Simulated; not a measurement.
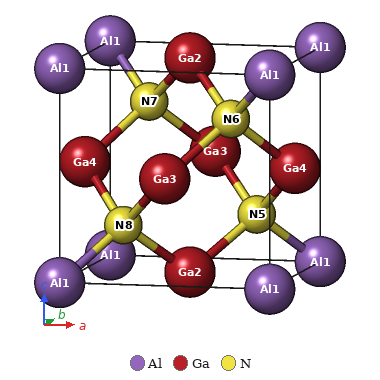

The system is AlGa3N4 (P-43m, No. 215; 8 atoms in the cell); the picture shows the reference structure. The energy is mapped over volume and the cell's shape. Coordinates scanned: (1) volume per atom; (2) length along [111] over the lengths across it, relative to the cubic cell. Nothing is relaxed (fractional coordinates fixed). The grid has 7 × 7 points. Points are written as (first, second). All energies are given in meV/atom relative to the lowest grid point. These are results of DFT PBE, scalar-relativistic, plane waves, PAW, not measurements. Settings: cutoff 520 eV, k-mesh 8×8×8, gaussian smearing 0.05 eV, no spin polarisation.

Its coordinates:

```xyz
8
Lattice="4.5114 0.0000 0.0000 0.0000 4.5114 0.0000 0.0000 0.0000 4.5114" Properties=species:S:1:pos:R:3 pbc="T T T"
Al    0.0000    0.0000    0.0000
Ga    2.2557    2.2557    0.0000
Ga    2.2557    0.0000    2.2557
Ga    0.0000    2.2557    2.2557
N     3.4097    3.4097    1.1018
N     3.4097    1.1018    3.4097
N     1.1018    3.4097    3.4097
N     1.1018    1.1018    1.1018
```

The input of one point:

```yaml
crystal:
  lattice:
    - [4.5114408776, 0.0, 0.0]
    - [0.0, 4.5114408776, 0.0]
    - [0.0, 0.0, 4.5114408776]
  atoms:
    - { symbol: Al, position: [0.0, 0.0, 0.0] }
    - { symbol: Ga, position: [0.5, 0.5, 0.0] }
    - { symbol: Ga, position: [0.5, 0.0, 0.5] }
    - { symbol: Ga, position: [0.0, 0.5, 0.5] }
    - { symbol: "N", position: [0.755779768, 0.755779768, 0.244220232] }
    - { symbol: "N", position: [0.755779768, 0.244220232, 0.755779768] }
    - { symbol: "N", position: [0.244220232, 0.755779768, 0.755779768] }
    - { symbol: "N", position: [0.244220232, 0.244220232, 0.244220232] }
basis:
  ecutwfc: 520.0
kpoints:
  mp_grid: { grid: [8, 8, 8] }
hamiltonian:
  xc: pbe
  pseudopotentials: { kind: paw, paw: { folder: soft_1 } }
scf:
  occupations: { method: gaussian, width: 0.05 }
output:
  forces: true
  stress: true
  eigenvalues: true
  write_density: true
  write_potential: true
  elf: true
  volumetric_format: npy
```

Range: volume per atom from 9.64 to 13.31 Å³; length along [111] over the lengths across it, relative to the cubic cell from 0.834 to 1.200.

Predict the map.

Answer. The lowest grid point is at (11.48 Å³, 1.000). No other kind of well shows on this grid. The highest grid point, (9.64 Å³, 0.834), lies 684 meV/atom above the lowest. Round the minimum the two coordinates are nearly uncoupled.

```
second ↓, first →  9.64  10.25  10.87  11.48  12.09  12.70  13.31
            1.200   590    417    314    263    252    271    313
            1.129   391    240    155    121    125    157    211
            1.062   265    127     55     31     44     85    147
            1.000   221     88     20      0     16     60    125
            0.941   268    131     58     34     47     87    149
            0.886   419    264    177    140    142    172    225
            0.834   684    501    387    328    310    322    359
```

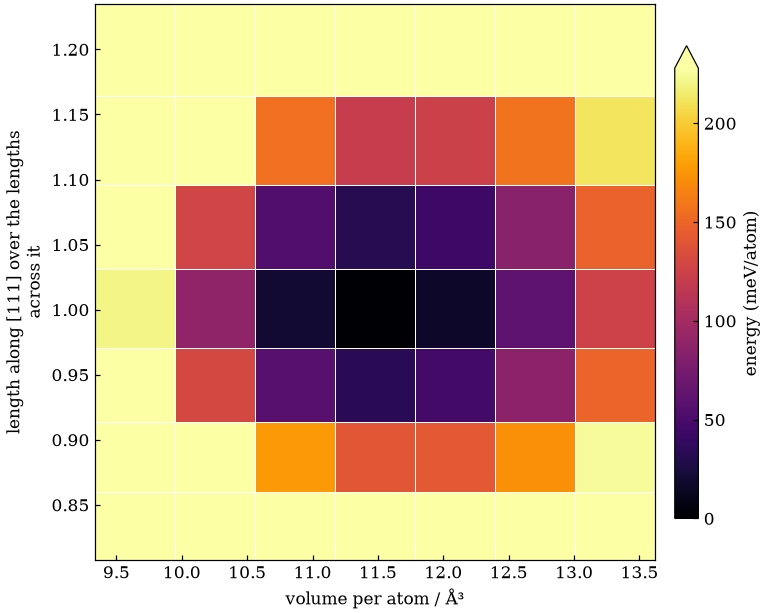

Drawn: one coloured cell a grid point, one colour for all values above the top of the scale.

The whole map (49 points run) took 26 min on 2 threads of Arm Neoverse N1, with other jobs on the host.
